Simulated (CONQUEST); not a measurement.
Relax calculation of Cd

- system: Cd (Cmcm, 4 atoms in the cell)
- method: Kohn-Sham DFT of a periodic cell, LDA-GTH, PseudoDojo NC LDA (CONQUEST 1.3)

The structure derives from an entry of the Crystallography Open Database. The run did not end well. It belongs to a series of runs on one base structure; here: edges of the box strained at random at fixed volume.

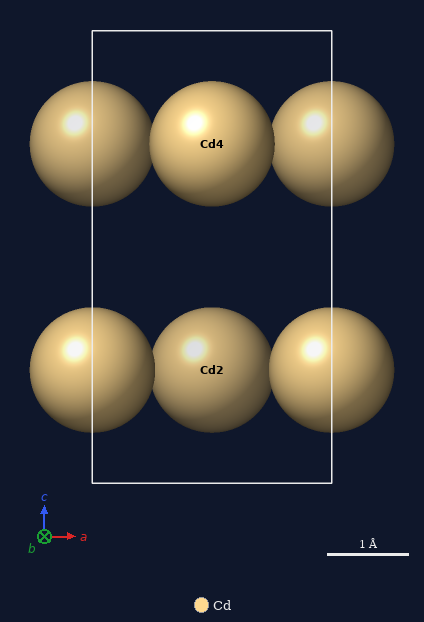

Figure 1. The structure (spheres-only view of the cell of the calculation, along the b axis; atoms are numbered from 1 in the order of the input).

Input:
```
IO.Title Cd
IO.Coordinates coords.dat
IO.FractionalAtomicCoords F
IO.Iprint 2
IO.Iprint_init 1
General.NumberOfSpecies 1
General.PseudopotentialType hamann
General.FunctionalType 2
General.DifferentFunctional T
AtomMove.TypeOfRun sqnm
AtomMove.FullStress T
Grid.GridCutoff 120
DM.SolutionMethod diagon
Diag.MPMesh T
Diag.GammaCentred T
Diag.MPMeshX 6
Diag.MPMeshY 4
Diag.MPMeshZ 3
Diag.kT 0.00099223
minE.SCTolerance 1e-6
Basis.MultisiteSF T
Multisite.LFD T
Multisite.Smear T
SC.MaxIters 100
IO.AtomChargeOutput T
AtomMove.NumSteps 30
AtomMove.WriteExtXYZ T
AtomMove.OutputFreq 1
AtomMove.WriteXSF F
AtomMove.MaxForceTol 5e-4
%block ChemicalSpeciesLabel
1 112.410 Cd
%endblock
%block Cd
Atom.NumberOfSupports 10
Atom.MultisiteRange 6.5
Atom.LFDRange 6.5
%endblock
```

Run on 1 thread of AMD EPYC (Zen 4), 64 GiB of memory available, shared host.

Run as:
```bash
Conquest
```

What the program printed:
```
Simulation cell dimensions:     5.6297 a0 x     9.7199 a0 x    10.6480 a0

      Atomic coordinates (a0)
         Atom         X         Y         Z  Species
            1    0.0000    3.2400    2.6620        1
            2    2.8148    8.1000    2.6620        1
            3    0.0000    6.4800    7.9860        1
            4    2.8148    1.6200    7.9860        1

         Monkhorst-Pack mesh:   6 x   4 x   3 gamma-centred
        This calculation includes non-local pseudopotentials,
         with a maximum core radius of      6.76493762

    Job title: Cd
    Job to be run: SQNM atomic relaxation

    Ground state search:
      Support functions represented with PAO basis
      Multi-site SFs used with local filter diagonalisation
      Non-spin-polarised electrons
      Solving for the K matrix using diagonalisation
      Using Fermi-Dirac smearing

    Integration grid size:     32 x   48 x   60

    Integration grid spacing:  0.176 a0 x 0.202 a0 x 0.177 a0

    Number of species:  1
    --------------------------------------------------------
    |   #  mass (au)  Charge (e)  SF Rad (a0)  NSF  Label  |
    --------------------------------------------------------
    |   1    112.410      20.000       13.265   10  Cd     |
    --------------------------------------------------------

          PAOs are contracted to multi-site support functions
```

File coords.dat:
```
    5.6296717595     0.0000000000     0.0000000000
    0.0000000000     9.7199499412     0.0000000000
    0.0000000000     0.0000000000    10.6479982205
4
  0.0000000000   3.2399833105   2.6619995551 1 T T T
  2.8148358798   8.0999582811   2.6619995551 1 T T T
  0.0000000000   6.4799666307   7.9859986653 1 T T T
  2.8148358798   1.6199916601   7.9859986653 1 T T T
```

Outcome:

- outcome: stopped at the time limit
- space group (tolerance 0.01 Å): Cmcm (63)
- wall time: 42 min
- peak memory: 0.4 GiB

The run was cut off by its time limit, so the output is incomplete. Points of doubt noted for this run: small atomic basis.
